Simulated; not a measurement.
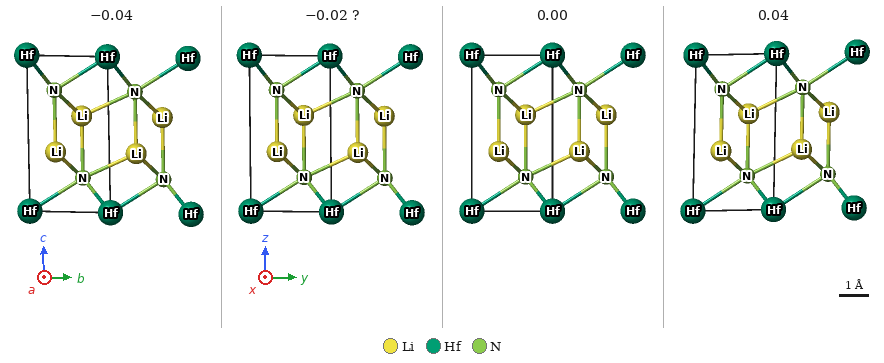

A scan of a crystal of Li$_{2}$HfN$_{2}$ (P-3m1): the cell is strained in shear in the yz plane, with the atoms kept at their fractional coordinates. x, y and z are the Cartesian axes of the input. The picture is a ball-and-stick view of the cell of the calculation, repeated 2 × 2 × 1 with one cell outlined, seen along the a axis.

Method: DFT LDA, scalar-relativistic, plane waves, PAW. Settings: plane-wave cutoff 420 eV; k-point mesh 9 × 9 × 6; occupations gaussian; smearing width 0.05 eV; no spin polarisation. Energies (free energies at the smearing named) are counted from the cell as listed in its source, which wasn't relaxed.

```json
{"engineering shear strain": "−0.040", "E − E(ref) (meV/atom)": "7.39"}
{"engineering shear strain": "−0.030", "E − E(ref) (meV/atom)": "4.13"}
{"engineering shear strain": "−0.020", "E − E(ref) (meV/atom)": "?"}
{"engineering shear strain": "−0.010", "E − E(ref) (meV/atom)": "0.45"}
{"engineering shear strain": "0.000", "E − E(ref) (meV/atom)": "0.00"}
{"engineering shear strain": "0.010", "E − E(ref) (meV/atom)": "0.44"}
{"engineering shear strain": "0.020", "E − E(ref) (meV/atom)": "1.79"}
{"engineering shear strain": "0.030", "E − E(ref) (meV/atom)": "4.03"}
{"engineering shear strain": "0.035", "E − E(ref) (meV/atom)": "5.48"}
{"engineering shear strain": "0.040", "E − E(ref) (meV/atom)": "7.15"}
```

### Fill in the missing row.

A straight line between the two neighbours gives 2.29 meV/atom. A cubic through the four nearest rows (−0.040, −0.030, −0.010, 0.000) gives, with Lagrange weights, (−0.1667)(7.39) + (0.6667)(4.13) + (0.6667)(0.45) + (−0.1667)(0.00) = 1.82 meV/atom. The calculation gives 1.82 meV/atom, so the cubic is right to the digits shown and the straight line 0.47 meV/atom too high, as the curve bends upwards here.

The whole profile:

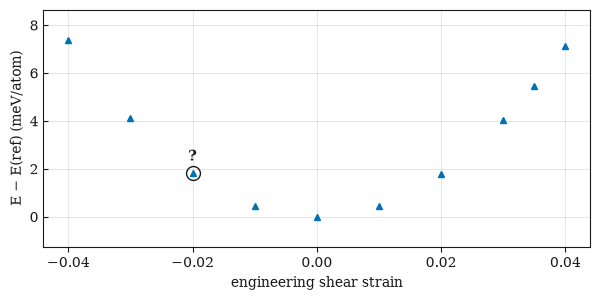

Run times: 10 of the runs behind this (LDA single point; inputs of 5 atoms) took 1.7 to 3.5 s of wall time each (median 3.4 s), on one thread (processor not recorded). The program was a development build.
